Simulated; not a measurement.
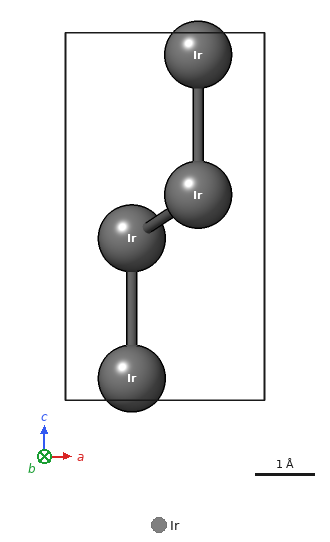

**Figure 1.** The input geometry (ball-and-stick view of the cell of the calculation, along the b axis). An atom can appear more than once, as a periodic image.

**Run report: Ir, geometry relaxation (part 1 of 2)**

Ir (P6₃/mmc, 4 atoms in the cell), computed with DFT r2SCAN, scalar-relativistic, plane waves, PAW, no spin polarisation.

The structure was made by swapping elements on the sites of another compound; it need not be a known phase. It belongs to a series of runs on one base structure; here: Si -> Ir on all its sites, cell and atoms relaxed.

## Log
```
Engine: dft, aarch64-unknown-linux-gnu
Pseudopotentials: kind: paw
Pseudopotential: Ir, paw, valence charge 17, recommended cutoff 500 eV (meta_gga), Ir.paw
Functional definition: r2SCAN
  parameter k0 = 0.174
  parameter k1 = 0.065
  parameter a1 = 4.9479
  exchange = r2scan_x(k0 = k0, k1 = k1, a1 = a1)
  correlation = r2scan_c
Crystal: 4 atoms, lattice volume = 84.878 Å³
Basis set: ecut = 500 eV, 2177 PW (Γ), exchange–correlation on 120×120×192 points (64 copies of the dense FFT grid, shifted against one another)
Bands: 41, of which v1, the nominal top of the filled ones, is band 34 counted from 1 (33 counted from 0)
Symmetry: 24 space group operations
Space group: P63/mmc (ITA 194), of the structure as read, at distance tolerance 4.4e-5 Å
k-points: 95 of 1152
Non-local potential: Ir, projectors of the file, l = 0: 3, l = 1: 2, l = 2: 2, l = 3: 1
PAW form: soft (Blöchl's): semilocal exchange-correlation on the pseudo side does not see the compensation charge
PAW frozen core: Ir, regenerated for the run's functional (the file was generated under x = pbe(κ = 0.804, μ = 0.2195149727645171), c = pbe(β = 0.06672455060314922))
PAW one-centre angular grid: Ir, 590 points (default); XC on 160 Gauss nodes
Initial density: superposition of atomic densities (neutral atoms: chi_scale 0, normalization atom), corrected by the library's trained network
Initial wavefunctions: pseudopotential atomic-orbital guess
Functional: x = r2scan, c = r2scan; τ floored in thin density (d = 2e-4 eV/Å³)
SCF iter   1: F=—  HF=-47790.622247 eV  |F-HF|=—  |Δ(HF+E_count)|=         —  Δρ=1.51e-2  dr2=1.78e-1  dr2_τ=1.56e-1  ethr=1.77e-3  ⟨swp⟩=5.7  Hψ=14011  notcnv=0
preconditioner: auto → LDOS  [metal: Δε(μ)=0.006 eV  Ē_g=6.150 eV  σ=0.100 eV  W_gap=0.03  n_scr=22 (ndim 8)  ℏωp=24.2 eV  f_vac=0.037  D(μ)=5.78/eV (n_scr^D=66)  β→1.0]
SCF iter   2: F=—  HF=-47790.616096 eV  |F-HF|=—  |Δ(HF+E_count)|=   6.15e-3  Δρ=5.27e-3  dr2=1.49e-2  dr2_τ=1.31e-2  ethr=2.61e-4  ⟨swp⟩=2.0  Hψ=6894  notcnv=0  defer=136
SCF iter   3: F=—  HF=-47790.622627 eV  |F-HF|=—  |Δ(HF+E_count)|=   6.53e-3  Δρ=1.81e-3  dr2=3.85e-3  dr2_τ=5.42e-4  ethr=2.18e-5  ⟨swp⟩=2.0  Hψ=6776  notcnv=0  defer=136
SCF iter   4: F=—  HF=-47790.622028 eV  |F-HF|=—  |Δ(HF+E_count)|=   5.98e-4  Δρ=7.01e-4  dr2=5.50e-4  dr2_τ=1.66e-5  ethr=5.65e-6  ⟨swp⟩=2.0  Hψ=5375  notcnv=0  defer=136
SCF iter   5: F=—  HF=-47790.621952 eV  |F-HF|=—  |Δ(HF+E_count)|=   7.62e-5  Δρ=1.78e-4  dr2=3.79e-5  dr2_τ=4.61e-6  ethr=8.09e-7  ⟨swp⟩=2.0  Hψ=5459  notcnv=0  defer=136
SCF iter   6: F=—  HF=-47790.621938 eV  |F-HF|=—  |Δ(HF+E_count)|=   1.37e-5  Δρ=2.83e-5  dr2=4.10e-7  dr2_τ=3.28e-8  ethr=5.58e-8  ⟨swp⟩=2.0  Hψ=5520  notcnv=0  defer=136
SCF iter   7: F=-47790.621939 eV  HF=-47790.621939 eV  |F-HF|=1.67e-9  |Δ(HF+E_count)|=   3.31e-7  Δρ=3.81e-6  dr2=9.92e-9  dr2_τ=2.37e-9  ethr=1.47e-10  ⟨swp⟩=9.0  Hψ=16136  notcnv=0
SCF 1 converged in 7 iterations: F = -47790.621939 eV  dr2 = 9.92e-9
  greatest PAW one-centre occupation: 1.000 electrons in one spin orbital (limit 2), on the Ir atom at site 3 (counted from 0), in its partial waves of l = 1
relax step   1: F+E_penalty+E_count = -47790.62193882 eV  Δ(F+E_penalty+E_count) = +0.000e0 eV  max|allowed force component| = 8.369e-2 eV/Å  Δτ_max = 0.0000 Å  P = -0.276 GPa  Ω = 84.878 Å³  (7 SCF iters, dr2 threshold 1.00e-7 eV, accepted)
Crystal: 4 atoms, lattice volume = 84.660 Å³
Initial density: handed on by an earlier stage of this run
Initial wavefunctions: those handed on with the density
iter 1 solved again at ethr=5.23e-7 eV; its pass at ethr=3.10e-3 eV (dr2=3.55e-4 eV) is discarded
SCF iter   1: F=—  HF=-47790.617089 eV  |F-HF|=—  |Δ(HF+E_count)|=         —  Δρ=9.16e-4  dr2=3.86e-4  dr2_τ=1.56e-2  ethr=5.23e-7  ⟨swp⟩=2.4  Hψ=15605  notcnv=0
preconditioner: auto → LDOS  [metal: Δε(μ)=0.005 eV  Ē_g=6.161 eV  σ=0.100 eV  W_gap=0.03  n_scr=22 (ndim 8)  ℏωp=24.2 eV  f_vac=0.028  D(μ)=5.67/eV (n_scr^D=54)  β→1.0]
SCF iter   2: F=—  HF=-47790.622969 eV  |F-HF|=—  |Δ(HF+E_count)|=   5.88e-3  Δρ=7.26e-4  dr2=3.92e-4  dr2_τ=2.71e-5  ethr=5.23e-7  ⟨swp⟩=2.0  Hψ=7160  notcnv=0
SCF iter   3: F=—  HF=-47790.622872 eV  |F-HF|=—  |Δ(HF+E_count)|=   9.73e-5  Δρ=2.32e-4  dr2=3.52e-5  dr2_τ=2.50e-6  ethr=5.23e-7  ⟨swp⟩=2.2  Hψ=5542  notcnv=0
SCF iter   4: F=—  HF=-47790.622873 eV  |F-HF|=—  |Δ(HF+E_count)|=   7.79e-7  Δρ=5.26e-5  dr2=1.65e-6  dr2_τ=6.05e-7  ethr=5.18e-8  ⟨swp⟩=2.0  Hψ=5574  notcnv=0
SCF iter   5: F=—  HF=-47790.622873 eV  |F-HF|=—  |Δ(HF+E_count)|=   4.45e-8  Δρ=3.29e-5  dr2=7.83e-7  dr2_τ=2.95e-8  ethr=5.88e-10  ⟨swp⟩=6.0  Hψ=16432  notcnv=0
SCF iter   6: F=-47790.622873 eV  HF=-47790.622873 eV  |F-HF|=1.74e-9  |Δ(HF+E_count)|=   5.52e-9  Δρ=9.18e-6  dr2=4.37e-8  dr2_τ=4.31e-9  ethr=5.88e-10  ⟨swp⟩=4.0  Hψ=12561  notcnv=0
SCF 2 converged in 6 iterations: F = -47790.622873 eV  dr2 = 4.37e-8
relax step   2: F+E_penalty+E_count = -47790.62287303 eV  Δ(F+E_penalty+E_count) = -9.342e-4 eV  max|allowed force component| = 2.267e-2 eV/Å  Δτ_max = 0.0042 Å  P = +0.264 GPa  Ω = 84.660 Å³  energy of the carried Pulay correction = +1.230e-4 eV  (6 SCF iters, dr2 threshold 4.00e-7 eV, accepted)
Crystal: 4 atoms, lattice volume = 84.790 Å³
Basis set: ecut = 500 eV, 2165 PW (Γ), exchange–correlation on 120×120×192 points (64 copies of the dense FFT grid, shifted against one another)
iter 1 solved again at ethr=6.66e-7 eV; its pass at ethr=3.10e-3 eV (dr2=4.53e-4 eV) is discarded
SCF iter   1: F=—  HF=-47790.613198 eV  |F-HF|=—  |Δ(HF+E_count)|=         —  Δρ=1.10e-3  dr2=4.75e-4  dr2_τ=2.55e-2  ethr=6.66e-7  ⟨swp⟩=3.0  Hψ=17162  notcnv=0
preconditioner: auto → LDOS  [metal: Δε(μ)=0.008 eV  Ē_g=6.152 eV  σ=0.100 eV  W_gap=0.05  n_scr=22 (ndim 8)  ℏωp=24.2 eV  f_vac=0.028  D(μ)=5.56/eV (n_scr^D=54)  β→1.0]
SCF iter   2: F=—  HF=-47790.623323 eV  |F-HF|=—  |Δ(HF+E_count)|=   1.01e-2  Δρ=9.92e-4  dr2=6.88e-4  dr2_τ=4.23e-5  ethr=6.66e-7  ⟨swp⟩=2.2  Hψ=7188  notcnv=0
SCF iter   3: F=—  HF=-47790.623169 eV  |F-HF|=—  |Δ(HF+E_count)|=   1.55e-4  Δρ=3.93e-4  dr2=1.13e-4  dr2_τ=5.49e-6  ethr=6.66e-7  ⟨swp⟩=2.5  Hψ=5878  notcnv=0
SCF iter   4: F=—  HF=-47790.623158 eV  |F-HF|=—  |Δ(HF+E_count)|=   1.05e-5  Δρ=9.09e-5  dr2=2.68e-6  dr2_τ=1.12e-6  ethr=1.67e-7  ⟨swp⟩=2.0  Hψ=5610  notcnv=0
SCF iter   5: F=—  HF=-47790.623159 eV  |F-HF|=—  |Δ(HF+E_count)|=   1.36e-6  Δρ=6.93e-5  dr2=3.49e-6  dr2_τ=1.30e-7  ethr=3.95e-9  ⟨swp⟩=2.0  Hψ=6318  notcnv=0
SCF iter   6: F=-47790.623159 eV  HF=-47790.623159 eV  |F-HF|=1.89e-9  |Δ(HF+E_count)|=   2.35e-7  Δρ=5.94e-6  dr2=4.22e-8  dr2_τ=3.82e-9  ethr=3.48e-10  ⟨swp⟩=3.1  Hψ=16021  notcnv=0
the search or the solves at the SCF's close seem to have found levels that the self-consistency loop had missed (the run counts 1). By its estimate they hold under 1e-12 electrons; where the run keeps them, the occupations were computed again with them
SCF 3 converged in 6 iterations: F = -47790.623159 eV  dr2 = 4.22e-8
  greatest PAW one-centre occupation: 1.000 electrons in one spin orbital (limit 2), on the Ir atom at site 2 (counted from 0), in its partial waves of l = 1
relax step   3: F+E_penalty+E_count = -47790.62315917 eV  Δ(F+E_penalty+E_count) = -2.861e-4 eV  max|allowed force component| = 4.474e-3 eV/Å  Δτ_max = 0.0054 Å  P = -0.012 GPa  Ω = 84.790 Å³  energy of the carried Pulay correction = +4.968e-5 eV  (6 SCF iters, dr2 threshold 2.37e-7 eV, accepted)
Initial wavefunctions: pseudopotential atomic-orbital guess (no wavefunctions were taken with the density)
iter 1 solved again at ethr=1.67e-7 eV; its pass at ethr=3.10e-3 eV (dr2=1.14e-4 eV) is discarded
SCF iter   1: F=—  HF=-47790.623099 eV  |F-HF|=—  |Δ(HF+E_count)|=         —  Δρ=6.03e-5  dr2=1.49e-7  dr2_τ=4.17e-7  ethr=1.67e-7  ⟨swp⟩=3.0  Hψ=22776  notcnv=0
preconditioner: auto → LDOS  [metal: Δε(μ)=0.010 eV  Ē_g=6.154 eV  σ=0.100 eV  W_gap=0.05  n_scr=22 (ndim 8)  ℏωp=24.2 eV  f_vac=0.027  D(μ)=5.61/eV (n_scr^D=54)  β→1.0]
SCF iter   2: F=—  HF=-47790.623108 eV  |F-HF|=—  |Δ(HF+E_count)|=   9.16e-6  Δρ=5.79e-6  dr2=2.60e-8  dr2_τ=2.86e-9  ethr=2.19e-10  ⟨swp⟩=2.9  Hψ=7607  notcnv=0
SCF iter   3: F=—  HF=-47790.623108 eV  |F-HF|=—  |Δ(HF+E_count)|=   1.55e-9  Δρ=2.12e-6  dr2=3.24e-9  dr2_τ=1.13e-9  ethr=3.83e-11  ⟨swp⟩=2.0  Hψ=6171  notcnv=0
SCF iter   4: F=-47790.623108 eV  HF=-47790.623108 eV  |F-HF|=4.66e-10  |Δ(HF+E_count)|=   6.26e-9  Δρ=4.32e-7  dr2=7.31e-11  dr2_τ=3.66e-11  ethr=1.00e-12  ⟨swp⟩=3.2  Hψ=16143  notcnv=0
SCF 4 converged in 4 iterations: F = -47790.623108 eV  dr2 = 7.31e-11
relax step   4: F+E_penalty+E_count = -47790.62310792 eV  Δ(F+E_penalty+E_count) = +5.125e-5 eV  max|allowed force component| = 4.470e-3 eV/Å  Δτ_max = 0.0000 Å  P = -0.012 GPa  Ω = 84.790 Å³  stress off target by 1.57e-2 GPa  SCF on the basis re-selected at this cell (its energy is not comparable with the rows above)  (4 SCF iters)
```

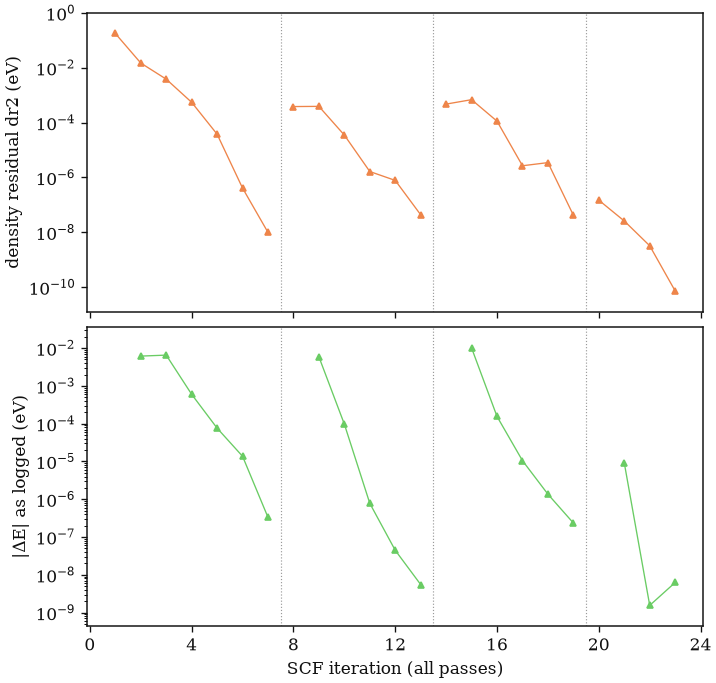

**Figure 2.** Convergence of the self-consistent field: density residual dr2 and size of the energy change against the SCF iteration. The dotted lines part the SCF passes of the relaxation: geometry steps, rejected trials and re-solves on a re-selected basis. The passes take 7, 6, 6 and 4 iterations.

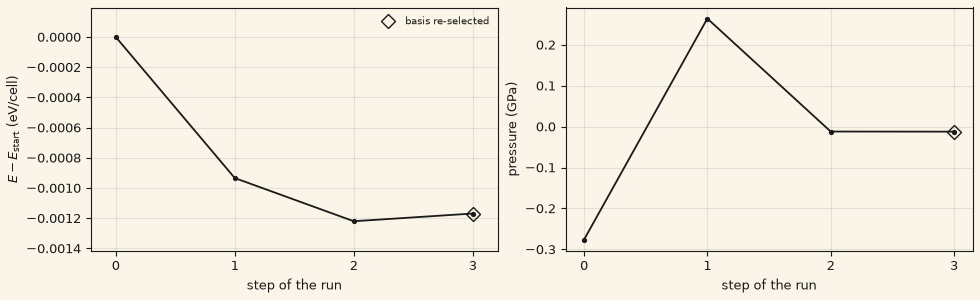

**Figure 3.** Progress of the relaxation, step by step (the first geometry is step 0 here and step 1 in the log). The energy falls by 1.2 meV per cell of the calculation in 2 geometry steps. The largest force component goes from 0.084 to 0.0045 eV/Å. The pressure goes from −0.28 to −0.01 GPa. The largest moves relative to the cell, 0.010 Å, are those of Ir1, Ir2, Ir3 and Ir4. The volume changes by −0.1 %, with a = b 3.943 → 3.932 Å (−0.3 %), c 6.302 → 6.331 Å (+0.5 %). Among the contacts that change: Ir1–Ir3 2.403 → 2.395 Å. The space group stays P6_3/mmc (No. 194). A last SCF at the same geometry on a re-selected plane-wave basis shifts the energy by +0.1 meV per cell of the calculation. (Atoms are counted from 1 in the order of the input.)

Timing: the r2SCAN cell relaxation behind this (4 atoms in its input) took 2.1 min of wall time on one thread of Arm Neoverse V2, with a peak memory of 0.73 GiB. Launch command: `dft run input.yaml --threads 1 --pin off --max-ram 2560MiB --backend cpu --events-out ev --progress --plain --runs-dir out`. The host was shared, and the program was a development build.
